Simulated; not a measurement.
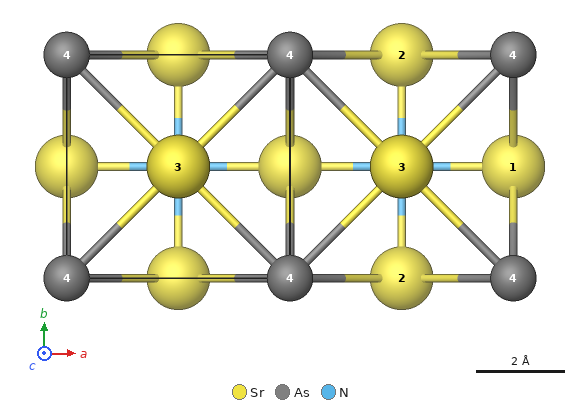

This is the input geometry for a relaxation of a crystal of Sr₃AsN (built on the database type). A ball-and-stick model of the cell of the calculation, repeated 2 × 1 × 1 with one cell outlined, seen along the c axis.

Case: structure listed in a database for this formula (Pm-3m, No. 221).

Theory: DFT PBEsol, scalar-relativistic, plane waves, PAW.

Input file:
```yaml
crystal:
  lattice:
    - [5.09566939, 0.0, 0.0]
    - [0.0, 5.09566939, 0.0]
    - [0.0, 0.0, 5.09566939]
  atoms:
    - { symbol: Sr, position: [0.0, 0.5, 0.5] }
    - { symbol: Sr, position: [0.5, 0.0, 0.5] }
    - { symbol: Sr, position: [0.5, 0.5, 0.0] }
    - { symbol: As, position: [0.0, 0.0, 0.0] }
    - { symbol: "N", position: [0.5, 0.5, 0.5] }
basis:
  ecutwfc: 420
kpoints:
  mp_grid: { grid: [8, 8, 8] }
hamiltonian:
  xc: pbesol
scf:
  occupations: { method: gaussian, width: 0.02 }
output:
  forces: true
  stress: true
  eigenvalues: true
relax:
  adjacent_minimum: "off"
  f_tol: 0.01
  max_steps: 80
  cell: { stress_tol: 0.05 }
```

Launched with:
```bash
dft run input.yaml --threads 1 --pin off --max-ram 2560MiB --backend cpu --events-out ev --progress --plain --runs-dir out
```

**Where does the relaxation end?**

No atom moves by more than 0.005 Å relative to the cell. The drawn cell changes as follows: a = b = c 5.096 → 5.041 Å (−1.1 %); the volume changes by −3.2 %. Near-neighbour distances that change, for instance: Sr1–As4 3.603 → 3.565 Å, Sr1–Sr2 3.603 → 3.565 Å, Sr1–N5 2.548 → 2.521 Å. The space group stays Pm-3m (No. 221). The energy falls by 21.1 meV per cell of the calculation in 3 accepted moves (5 points after the start). All forces vanish by symmetry, so only the cell relaxes. The pressure goes from −1.56 to 0.00 GPa. The SCF was repeated twice at an unchanged geometry on a basis and grid sized afresh for the cell, which shifted the energy by 1.8 meV per cell of the calculation at most. Cost: 44 s on 1 thread of Arm Neoverse V2 (shared host), peak memory 0.43 GiB.

Step by step:

```
step  E − E(0), meV/atom  pressure, GPa  volume, Å³/atom                      note
   0                0.00          -1.56           26.463                          
   1               -3.37           1.01           25.165                          
   2               -4.56          -0.05           25.659                          
   3               -4.20          -0.07           25.659  same geometry, new basis
   4               -4.22           0.00           25.626                          
   5               -4.21           0.00           25.626  same geometry, new basis
```

After the run, drawn alike:

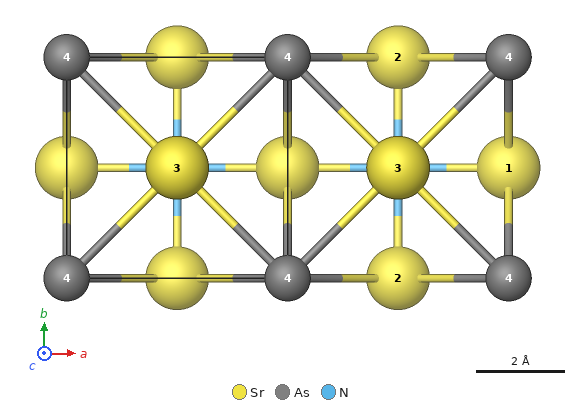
